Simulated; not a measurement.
**Ti: 5 runs along one coordinate**

System: Ti (P-3m1, 2 atoms in the cell).
Method: DFT PBE, scalar-relativistic, plane waves, PAW, no spin polarisation.

The 5 runs differ only in the geometry, by a shift of atoms along one path in a fixed cell. The shift s is measured from run 3: Ti1 moves along the Cartesian direction (0.71, 0.71, 0.00). The structure derives from an entry of the Crystallography Open Database.

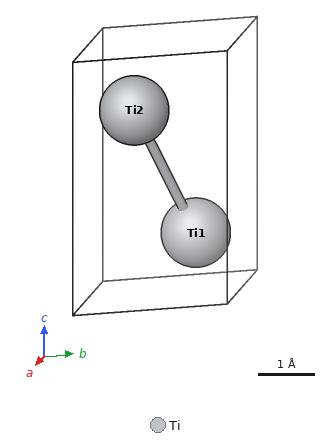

Figure 1. The structure of run 3 (ball-and-stick view of the cell of the calculation, seen slightly off an axis; atoms are numbered from 1 in the order of the input). An atom can appear more than once, as a periodic image.

**Input of run 3**
```yaml
crystal:
  lattice:
    - [2.9384580613, 0.0, 0.0]
    - [-1.4692290306, 2.544779329, 0.0]
    - [0.0, 0.0, 4.6506340146]
  atoms:
    - { symbol: Ti, position: [0.3333333333, 0.6666666667, 0.2069951109] }
    - { symbol: Ti, position: [0.6666666667, 0.3333333333, 0.75] }
basis:
  ecutwfc: 420
kpoints:
  mp_grid: { grid: [24, 24, 14] }
hamiltonian:
  xc: pbe
scf:
  occupations: { method: gaussian, width: 0.15 }
output:
  forces: true
  stress: true
  eigenvalues: true
```

Command:
```bash
dft run input.yaml --threads 2 --pin off --max-ram 5120MiB --backend cpu --events-out ev --progress --plain --runs-dir out
```

Lattice vectors (Å) and fractional positions of run 3:
```
   2.938458    0.000000    0.000000
  -1.469229    2.544779    0.000000
   0.000000    0.000000    4.650634
Ti  0.333333  0.666667  0.206995
Ti  0.666667  0.333333  0.750000
```

Run 2 differs from it as follows:
```diff
-    - { symbol: Ti, position: [0.3333333333, 0.6666666667, 0.2069951109] }
+    - { symbol: Ti, position: [0.2953761786, 0.6388801009, 0.2069951109] }
```

**Results, with one run withheld**

| run | shift s of Ti1 (Å) | free energy per atom, from the lowest run given (meV) | pressure (GPa) | force along the path (eV/Å) |
| --- | --- | --- | --- | --- |
| 1 | −0.2000 | 13.18 | 1.60 | 0.262 |
| 2 | −0.1000 | ? | ? | ? |
| 3 | 0.0000 | 0.00 | 1.87 | 0.000 |
| 4 | 0.1000 | 3.25 | 1.81 | −0.128 |
| 5 | 0.2000 | 12.61 | 1.66 | −0.243 |

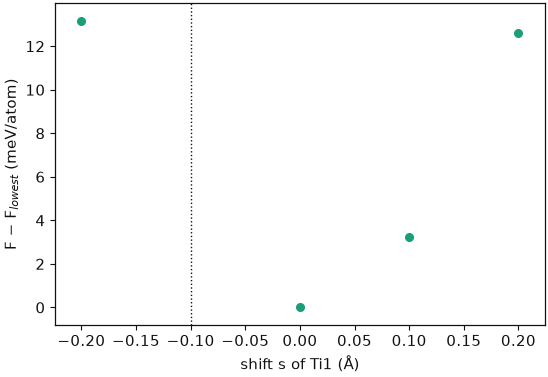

Figure 2. Free energy per atom of the runs given; the dotted line marks run 2.

Estimate the energy of run 2 from the others.

A quadratic polynomial in the coordinate, fitted to the 4 runs given, misses them by at most 0.10 meV per atom. With x = s − 0.0250, it reads F = 0.24161 + 14.74 x + 320.84 x² (meV per atom). At run 2 it gives 3.41 meV per atom, and the run itself gives 3.30. The slope of the fit gives a force −dF/ds of 0.131 eV/Å along the path (summed over the atoms that move), and the printed forces give 0.132 eV/Å. The fit has its minimum at s = 0.0020 Å.

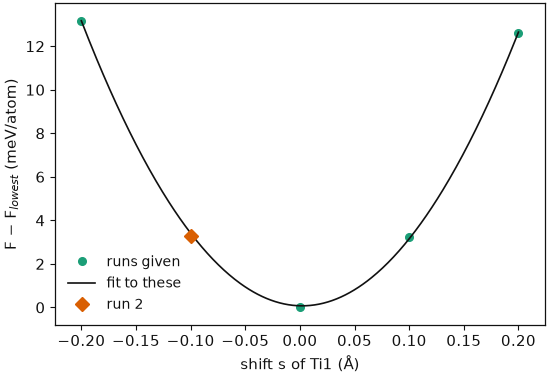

Figure 3. The fit and the withheld run.

**Output, shortened to warnings, some set-up lines, iterations and results (run 2)**
```
Basis set: ecut = 420 eV, 687 PW (Γ), exchange–correlation on 40×40×64 points (8 copies of the dense FFT grid, shifted against one another)
Symmetry: 2 space group operations
k-points: 4036 of 8064
Initial density: superposition of atomic densities (neutral atoms: chi_scale 0, normalization atom), corrected by the library's trained network
[...]
SCF iter   1: F=—  HF=-4999.260536 eV  |F-HF|=—  |Δ(HF+E_count)|=         —  Δρ=6.40e-3  dr2=1.15e-2  ethr=1.77e-3  ⟨swp⟩=3.3  Hψ=251432  notcnv=0
SCF iter   2: F=—  HF=-4999.258503 eV  |F-HF|=—  |Δ(HF+E_count)|=   2.03e-3  Δρ=3.39e-3  dr2=4.05e-3  ethr=4.79e-5  ⟨swp⟩=1.0  Hψ=96864  notcnv=0
SCF iter   3: F=—  HF=-4999.258196 eV  |F-HF|=—  |Δ(HF+E_count)|=   3.07e-4  Δρ=8.17e-4  dr2=8.51e-4  ethr=1.69e-5  ⟨swp⟩=2.1  Hψ=84897  notcnv=0
SCF iter   4: F=—  HF=-4999.258008 eV  |F-HF|=—  |Δ(HF+E_count)|=   1.88e-4  Δρ=3.04e-4  dr2=8.22e-5  ethr=3.55e-6  ⟨swp⟩=2.0  Hψ=90862  notcnv=0
SCF iter   5: F=—  HF=-4999.257996 eV  |F-HF|=—  |Δ(HF+E_count)|=   1.16e-5  Δρ=8.60e-5  dr2=5.75e-6  ethr=3.42e-7  ⟨swp⟩=2.1  Hψ=82149  notcnv=0
SCF iter   6: F=—  HF=-4999.257995 eV  |F-HF|=—  |Δ(HF+E_count)|=   8.63e-7  Δρ=1.58e-5  dr2=1.42e-7  ethr=2.40e-8  ⟨swp⟩=2.0  Hψ=80836  notcnv=0
SCF iter   7: F=-4999.257995 eV  HF=-4999.257995 eV  |F-HF|=3.98e-10  |Δ(HF+E_count)|=   2.58e-9  Δρ=1.65e-6  dr2=1.15e-9  ethr=4.17e-10  ⟨swp⟩=4.0  Hψ=191031  notcnv=0
SCF 1 converged in 7 iterations: F = -4999.257995 eV  dr2 = 1.15e-9
SCF converged after 7 iterations
Free energy (F): -4999.257995 eV
Harris-Foulkes:  -4999.257995 eV  (|F-HF|=3.98e-10)
Internal energy: -4999.234805 eV  (E = F + TS)
E sigma→0 (E₀):  -4999.246400 eV
Entropy (-TS):   -0.023190 eV (-11.595 meV/atom)
Fermi energy:    13.380083 eV
--- Per-component energies (eV) ---
  E_band       = -315.568284
  E_kinetic    = 545.389314
  E_local      = -1654.408328  (includes V_loc(G=0)·N_el)
  E_nonlocal   = 16.217273
  E_hartree    = 681.638559
  E_xc         = -195.095990
  E_vxc        = -244.092517  (∫ρ·V_xc dr)
  E_paw        = -2095.282975  (= ΣΔE_a)
  E_vpaw       = -341.951659  (= ΣTr[D̂ρ^β])
  E_aug_tail   = 0.000234  (compensation charges beyond the density's cutoff)
  E_ewald      = -2297.692890
  E_smearing   = -0.023190  (= −TS)
  E_closure    = 0.000000  (closes the sum)
  Σ components = -4999.257995   (vs F -4999.257995, Δ=0.00e0)
--- Forces (eV/Å), atoms counted from 1 ---
  atom   1  Ti     0.09456621     0.09216944     0.92976544
  atom   2  Ti    -0.09456621    -0.09216944    -0.92976544
  max |Σ_I F_I| component: 0.00e0 eV/Å
--- Stress (GPa, compression-positive) ---
        2.190652       1.147420       0.285923
        1.147420       0.030963       0.256198
        0.285922       0.256198       3.177461
  P = ⅓ Tr σ = 1.7997 GPa (17.997 kbar)
```

Run times: 5 timed runs behind this (PBE single point; inputs of 2 atoms) took 7.9 to 45 s of wall time each (median 42 s), on 2 threads of Arm Neoverse V2. The hosts were shared with other jobs. The program was a development build.
